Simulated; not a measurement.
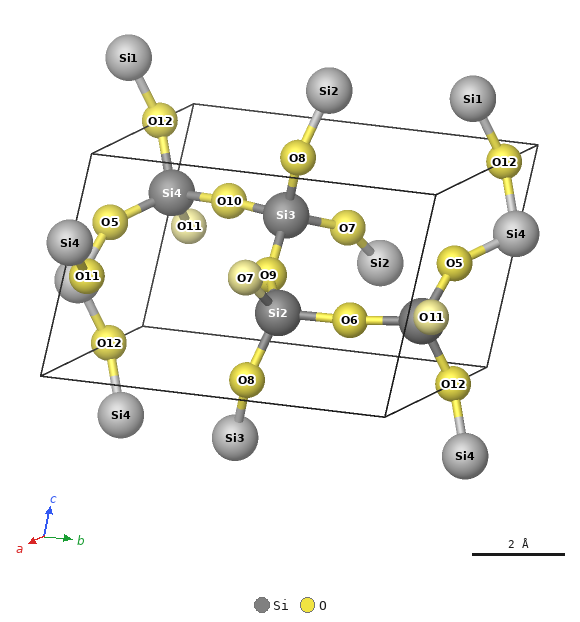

The structure as given in the input (ball-and-stick view of the cell of the calculation, seen slightly off an axis; neighbours outside the cell are drawn fainter; atoms are numbered from 1 in the order of the input). An atom can appear more than once, as a periodic image. Near neighbours in the periodic cell (some may lie outside the picture): Si has 4 O at 1.62 to 1.63 Å; O has 2 Si at 1.62 to 1.63 Å.

## What a change does: geometry relaxation on SiO2

System: SiO2 (12 atoms in the cell).
Method of run A: DFT, PBEsol, plane waves, PAW, no spin polarisation.

The structure derives from a Materials Project entry. The geometry comes from this level: PBE. Text and figures count atoms from 1; the logs count them from 0 in places.

**The input, run A**
```yaml
crystal:
  lattice:
    - [5.0410128973, 0.0, -0.0503454706]
    - [0.0, 8.3955072086, 0.0]
    - [-2.4761784323, 0.0, 4.4744801534]
  atoms:
    - { symbol: Si, position: [0.5923322333, 0.9381528624, 0.3289277213] }
    - { symbol: Si, position: [0.7366451141, 0.5635493661, 0.3290032106] }
    - { symbol: Si, position: [0.4076677667, 0.4381528624, 0.6710722787] }
    - { symbol: Si, position: [0.2633548859, 0.0635493661, 0.6709967894] }
    - { symbol: O, position: [0.4670000197, 0.9607801826, 0.5647376189] }
    - { symbol: O, position: [0.6565911263, 0.7508475457, 0.3132100468] }
    - { symbol: O, position: [0.0977981795, 0.5409536663, 0.56486991] }
    - { symbol: O, position: [0.6661259299, 0.5008153769, 1.0000644635] }
    - { symbol: O, position: [0.5329999803, 0.4607801826, 0.4352623811] }
    - { symbol: O, position: [0.3434088737, 0.2508475457, 0.6867899532] }
    - { symbol: O, position: [0.9022018205, 0.0409536663, 0.43513009] }
    - { symbol: O, position: [0.3338740701, 0.0008153769, -6.44635e-05] }
kpoints:
  mp_grid: { grid: [6, 4, 6] }
hamiltonian:
  xc: pbesol
scf:
  occupations: { method: fermi_dirac, width: 0.02 }
relax:
  f_tol: 0.005
  cell: {}
```

Hardware: 1 × NVIDIA H100 80GB HBM3, 2 threads of AMD EPYC (Zen 3), 264 GiB of memory available, shared host.

**Output, shortened to warnings, some set-up lines, iterations and results (run A)**
```
Basis set: ecut = 420 eV, 3711 PW (Γ), exchange–correlation on 72×120×72 points (8 copies of the dense FFT grid, shifted against one another)
Symmetry: 2 space group operations
k-points: 60 of 144 (time reversal used)
Initial density: superposition of atomic densities (neutral atoms: chi_scale 0, normalization atom), corrected by the library's trained network
[...]
SCF iter   1: F=—  HF=-6986.472431 eV  |F-HF|=—  |Δ(HF+E_count)|=         —  Δρ=1.05e-2  dr2=1.56e-1  ethr=1.77e-3  ⟨swp⟩=8.1  Hψ=14213  notcnv=0  defer=3
SCF iter   2: F=—  HF=-6986.429307 eV  |F-HF|=—  |Δ(HF+E_count)|=   4.31e-2  Δρ=1.52e-3  dr2=1.46e-3  ethr=2.44e-4  ⟨swp⟩=2.6  Hψ=5000  notcnv=0  defer=360
SCF iter   3: F=—  HF=-6986.429787 eV  |F-HF|=—  |Δ(HF+E_count)|=   4.81e-4  Δρ=5.69e-4  dr2=2.96e-4  ethr=2.28e-6  ⟨swp⟩=2.0  Hψ=4025  notcnv=0  defer=360
SCF iter   4: F=—  HF=-6986.430149 eV  |F-HF|=—  |Δ(HF+E_count)|=   3.61e-4  Δρ=9.29e-5  dr2=1.43e-5  ethr=4.63e-7  ⟨swp⟩=2.0  Hψ=3547  notcnv=0  defer=360
SCF iter   5: F=—  HF=-6986.430320 eV  |F-HF|=—  |Δ(HF+E_count)|=   1.71e-4  Δρ=3.61e-5  dr2=2.00e-6  ethr=2.23e-8  ⟨swp⟩=2.0  Hψ=3989  notcnv=0  defer=360
[... 64 lines ...]
SCF iter   3: F=—  HF=-6986.448135 eV  |F-HF|=—  |Δ(HF+E_count)|=   2.89e-7  Δρ=1.02e-5  dr2=2.32e-8  ethr=3.35e-10  ⟨swp⟩=2.6  Hψ=4137  notcnv=0
SCF iter   4: F=—  HF=-6986.448135 eV  |F-HF|=—  |Δ(HF+E_count)|=   5.79e-8  Δρ=5.89e-7  dr2=3.96e-10  ethr=3.62e-11  ⟨swp⟩=2.8  Hψ=4385  notcnv=0
SCF iter   5: F=-6986.448135 eV  HF=-6986.448135 eV  |F-HF|=6.91e-11  |Δ(HF+E_count)|=  6.37e-11  Δρ=2.46e-7  dr2=7.12e-11  ethr=1.00e-12  ⟨swp⟩=6.8  Hψ=10466  notcnv=0
SCF 9 converged in 5 iterations: F = -6986.448135 eV  dr2 = 7.12e-11
relax step   9: F+E_penalty+E_count = -6986.44813514 eV  Δ(F+E_penalty+E_count) = +4.026e-3 eV  max|allowed force component| = 3.091e-3 eV/Å  Δτ_max = 0.0000 Å  P = -0.026 …
basis re-selected at this cell: Δ(F+E_penalty+E_count) = +4.026e-3 eV, ΔP = -0.021 GPa vs the last step (what re-selecting the basis moved, of the pressure what is left beyond the Pulay correction that the steps carried, after the strain that the cell walked since its last selection, with what the …
SCF converged after 5 iterations
Free energy (F): -6986.448135 eV
Harris-Foulkes:  -6986.448135 eV  (|F-HF|=6.91e-11)
Internal energy: -6986.448135 eV  (E = F + TS)
E sigma→0 (E₀):  -6986.448135 eV
Fermi energy:    3.579176 eV
--- Per-component energies (eV) ---
  E_band       = -391.390877
  E_kinetic    = 1603.662436
  E_local      = -4752.116303  (includes V_loc(G=0)·N_el)
  E_nonlocal   = 483.927205
  E_hartree    = 1759.976993
  E_xc         = -805.383337
  E_vxc        = -940.209028  (∫ρ·V_xc dr)
  E_paw        = -3224.070466  (= ΣΔE_a)
  E_vpaw       = -306.630013  (= ΣTr[D̂ρ^β])
  E_aug_tail   = 0.020815  (compensation charges beyond the density's cutoff)
  E_ewald      = -2052.874023
  E_core_change = 0.408546  (= ΣΔE_core)
  E_smearing   = -0.000000  (= −TS)
  E_closure    = 0.000000  (closes the sum)
  Σ components = -6986.448135   (vs F -6986.448135, Δ=0.00e0)
--- Forces (eV/Å), atoms counted from 1 ---
  atom   1  Si    -0.00149481     0.00217706    -0.00307198
  atom   2  Si     0.00157401    -0.00212330    -0.00309126
  atom   3  Si     0.00149481     0.00217706     0.00307198
  atom   4  Si    -0.00157401    -0.00212330     0.00309126
  atom   5  O     -0.00067226     0.00103545    -0.00050795
  atom   6  O      0.00016775    -0.00068046    -0.00010111
  atom   7  O     -0.00036565    -0.00066018    -0.00116705
  atom   8  O     -0.00221895     0.00025170     0.00061348
  atom   9  O      0.00067226     0.00103545     0.00050795
  atom  10  O     -0.00016775    -0.00068046     0.00010111
  atom  11  O      0.00036565    -0.00066018     0.00116705
  atom  12  O      0.00221895     0.00025170    -0.00061348
  max |Σ_I F_I| component: 5.65e-7 eV/Å
--- Stress (GPa, compression-positive) ---
       -0.039183       0.000000      -0.000140
        0.000000      -0.005449       0.000000
       -0.000139       0.000000      -0.033155
  P = ⅓ Tr σ = -0.0259 GPa (-0.259 kbar)
--- Relaxed structure (7 steps of the walk, 7 accepted, 2 SCFs on fresh bases) ---
[...]
```

For run B the input was changed thus:
```diff
-  xc: pbesol
+  xc: r2scan
```

What does this change do to the results?

The total energies belong to different methods, so their difference says nothing on which is more stable or more accurate. The gap on the mesh goes from 5.59 to 6.33 eV. The volume per atom goes from 15.31 to 14.86 Å³. The functional changes from PBEsol to r2SCAN. The SCF takes 82 iterations over all geometry steps against 56. The default cutoff goes from 420 to 500 eV with the change. On the same kind of shared host run B took about 1.6 times as long.

**Output, shortened to warnings, some set-up lines, iterations and results (run B)**
```
Basis set: ecut = 500 eV, 4755 PW (Γ), exchange–correlation on 160×256×160 points (64 copies of the dense FFT grid, shifted against one another)
Symmetry: 2 space group operations
k-points: 60 of 144 (time reversal used)
Initial density: superposition of atomic densities (neutral atoms: chi_scale 0, normalization atom), corrected by the library's trained network
[...]
SCF iter   1: F=—  HF=-7119.891122 eV  |F-HF|=—  |Δ(HF+E_count)|=         —  Δρ=6.68e-3  dr2=8.42e-2  dr2_τ=9.96e-1  ethr=1.77e-3  ⟨swp⟩=7.8  Hψ=14041  notcnv=0  defer=8
SCF iter   2: F=—  HF=-7120.211456 eV  |F-HF|=—  |Δ(HF+E_count)|=   3.20e-1  Δρ=4.25e-3  dr2=2.12e-2  dr2_τ=2.02e-3  ethr=1.32e-4  ⟨swp⟩=3.0  Hψ=5520  notcnv=0  defer=480
SCF iter   3: F=—  HF=-7120.209264 eV  |F-HF|=—  |Δ(HF+E_count)|=   2.19e-3  Δρ=7.32e-4  dr2=9.53e-4  dr2_τ=2.22e-4  ethr=3.32e-5  ⟨swp⟩=2.1  Hψ=3850  notcnv=0  defer=60
SCF iter   4: F=—  HF=-7120.209265 eV  |F-HF|=—  |Δ(HF+E_count)|=   7.29e-7  Δρ=2.16e-4  dr2=4.82e-5  dr2_τ=7.00e-6  ethr=1.49e-6  ⟨swp⟩=2.1  Hψ=4180  notcnv=0  defer=60
SCF iter   5: F=—  HF=-7120.209267 eV  |F-HF|=—  |Δ(HF+E_count)|=   2.29e-6  Δρ=7.20e-5  dr2=6.18e-6  dr2_τ=1.11e-6  ethr=7.53e-8  ⟨swp⟩=2.0  Hψ=4088  notcnv=0  defer=60
[... 94 lines ...]
SCF iter   3: F=—  HF=-7120.283548 eV  |F-HF|=—  |Δ(HF+E_count)|=   2.91e-6  Δρ=9.66e-6  dr2=8.15e-8  dr2_τ=2.22e-8  ethr=1.79e-9  ⟨swp⟩=2.0  Hψ=4262  notcnv=0
SCF iter   4: F=—  HF=-7120.283548 eV  |F-HF|=—  |Δ(HF+E_count)|=   1.07e-8  Δρ=1.20e-6  dr2=9.25e-10  dr2_τ=3.91e-10  ethr=1.27e-10  ⟨swp⟩=2.0  Hψ=4080  notcnv=0
SCF iter   5: F=-7120.283548 eV  HF=-7120.283548 eV  |F-HF|=1.27e-11  |Δ(HF+E_count)|=   2.95e-9  Δρ=2.54e-7  dr2=5.75e-11  dr2_τ=1.62e-11  ethr=1.00e-12  ⟨swp⟩=6.8  Hψ=11569 …
SCF 11 converged in 5 iterations: F = -7120.283548 eV  dr2 = 5.75e-11
relax step  11: F+E_penalty+E_count = -7120.28354805 eV  Δ(F+E_penalty+E_count) = +4.065e-3 eV  max|allowed force component| = 7.693e-4 eV/Å  Δτ_max = 0.0000 Å  P = +0.029 …
basis re-selected at this cell: Δ(F+E_penalty+E_count) = +4.065e-3 eV, ΔP = +0.024 GPa vs the last step (what re-selecting the basis moved, of the pressure what is left beyond the Pulay correction that the steps carried, after the strain that the cell walked since its last selection, with what the …
SCF converged after 5 iterations
Free energy (F): -7120.283548 eV
Harris-Foulkes:  -7120.283548 eV  (|F-HF|=1.27e-11)
Internal energy: -7120.283548 eV  (E = F + TS)
E sigma→0 (E₀):  -7120.283548 eV
Fermi energy:    3.785889 eV
--- Per-component energies (eV) ---
  E_band       = -420.236316
  E_kinetic    = 1620.929613
  E_local      = -4680.343288  (includes V_loc(G=0)·N_el)
  E_nonlocal   = 472.057324
  E_hartree    = 1739.013149
  E_xc         = -799.954482
  E_vxc        = -1059.220576  (∫ρ·V_xc dr)
  E_paw        = -3367.939589  (= ΣΔE_a)
  E_vpaw       = -318.649923  (= ΣTr[D̂ρ^β])
  E_aug_tail   = 0.008466  (compensation charges beyond the density's cutoff)
  E_vtau       = 66.955333  (kinetic-family band-sum trace: ∫τ·v_τ [+ j·A + Jᵃ·Aᵃ] dr)
  E_ewald      = -2103.493482
  E_core_change = -0.561259  (= ΣΔE_core)
  E_smearing   = -0.000000  (= −TS)
  E_closure    = -0.000000  (closes the sum)
  Σ components = -7120.283548   (vs F -7120.283548, Δ=0.00e0)
--- Forces (eV/Å), atoms counted from 1 ---
  atom   1  Si     0.00034037     0.00041928    -0.00062049
  atom   2  Si    -0.00036832    -0.00042325    -0.00061791
  atom   3  Si    -0.00034037     0.00041928     0.00062049
  atom   4  Si     0.00036832    -0.00042325     0.00061791
  atom   5  O     -0.00072869     0.00004187     0.00056087
  atom   6  O     -0.00000215    -0.00000292     0.00006948
  atom   7  O      0.00076929    -0.00005775     0.00056311
  atom   8  O     -0.00034167     0.00000928    -0.00000185
  atom   9  O      0.00072869     0.00004187    -0.00056087
  atom  10  O      0.00000215    -0.00000292    -0.00006948
  atom  11  O     -0.00076929    -0.00005775    -0.00056311
  atom  12  O      0.00034167     0.00000928     0.00000185
  max |Σ_I F_I| component: 2.70e-5 eV/Å
--- Stress (GPa, compression-positive) ---
[...]
```

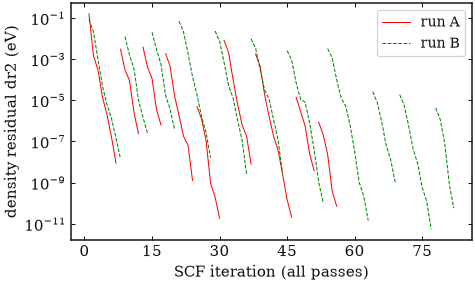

Convergence of the two runs: density residual dr2 against the SCF iteration. A break in a curve parts two SCF passes. Run A takes 56 iterations in all, and run B takes 82.

**The two runs side by side**

| quantity | run A | run B |
| --- | --- | --- |
| outcome | converged | converged |
| free energy per atom (eV) | −582.2040 | −593.3570 |
| gap on the mesh (eV) | 5.59 | 6.33 |
| pressure (GPa) | −0.03 | 0.03 |
| volume per atom (Å³) | 15.31 | 14.86 |
| largest force (eV/Å) | 0.004 | 0.001 |
| SCF iterations | 56 | 82 |
| irreducible k-points | 60 | 60 |
| wall time (shared host) | 7.1 s | 11 s |
